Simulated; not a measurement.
System: SiGe₁₆H₈ (slab).

```xyz
25
Lattice="8.0601 0.0000 0.0000 -4.0301 6.9803 0.0000 0.0000 0.0000 25.6294" Properties=species:S:1:pos:R:3 pbc="T T T"
Ge    4.0301    2.3267    9.5300
Ge    2.0151    5.8169    9.5300
Ge    0.0000    2.3267    9.5300
Ge   -2.0150    5.8169    9.5300
Ge    2.0150    3.4901   10.3527
Ge    4.0301    0.0000   10.3527
Ge   -2.0150    3.4901   10.3527
Ge    0.0000    0.0000   10.3527
Ge   -1.8619    3.3993   12.8255
Ge    0.0021    0.1781   12.8255
Ge    1.8598    3.4030   12.8255
Ge    4.0301    0.0000   12.7765
Ge    4.0300    4.6536   13.0915
Ge    5.9979    1.1332   14.1095
Ge   -0.0025    4.7095   14.1095
Ge    2.0648    1.1375   14.1095
H     4.0290    2.3721    7.9702
H     2.0549    5.7952    7.9702
H     0.0000    2.3267    7.9707
H    -2.0538    5.7933    7.9702
H     4.0300    4.6536   15.1316
Si    4.0300    4.6536   16.6537
H     2.6992    4.1418   17.0781
H     5.1387    3.7568   17.0781
H     4.2524    6.0620   17.0781
```

These are results of DFT PBE+D3(BJ), scalar-relativistic, plane waves, PAW, not measurements.

Predict the valence pseudo-density and electron localisation function between the atoms.

Answer. Si–H (1.49 Å): ρ is about 0.75 e/Å³ halfway; the ELF is about 1 at the midpoint; a covalent bond by its length.
Ge–H (1.56 Å): ρ is about 0.97 e/Å³ halfway; the ELF climbs to about 1 towards the hydrogen.
Ge–Ge (2.42 Å): ρ at the midpoint is about 0.52 e/Å³; the ELF peaks at about 0.75 between the atoms.

Does the calculation make it a metal, or give it a gap?

Answer. It has no gap at the Fermi level in this calculation.

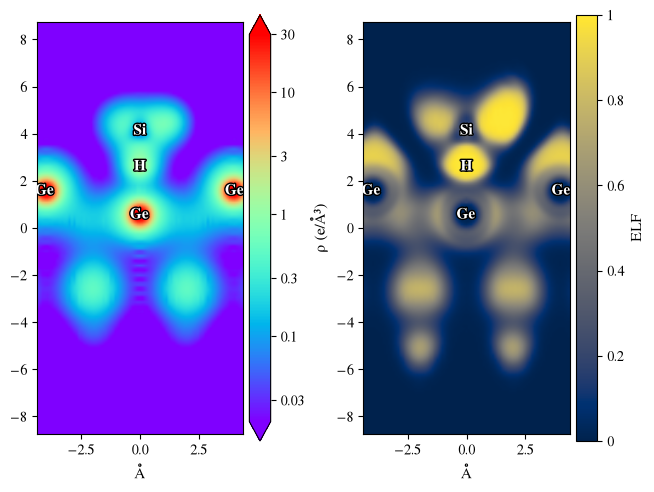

Computed valence pseudo-density and electron localisation function on the (11̄0) plane of the calculation cell, a cut from vacuum to vacuum, in this order. Atoms just off the plane (H, 0.5 Å away) can leave unmarked features too.

The density is the valence pseudo-density of a PAW calculation; it isn't the true density close to the nuclei.

Timing: the PBE+D3(BJ) relaxation behind this (25 atoms in its input) took 2.8 min of wall time on 4 threads of Intel Xeon Platinum 8488C (Sapphire Rapids), with a peak memory of 2.8 GiB. The command was `dft run input.yaml --threads 4 --pin off --max-ram 10240MiB --backend cpu --events-out ev --progress --plain --runs-dir out`. The host was shared, so the time is rough. The program was a development build.
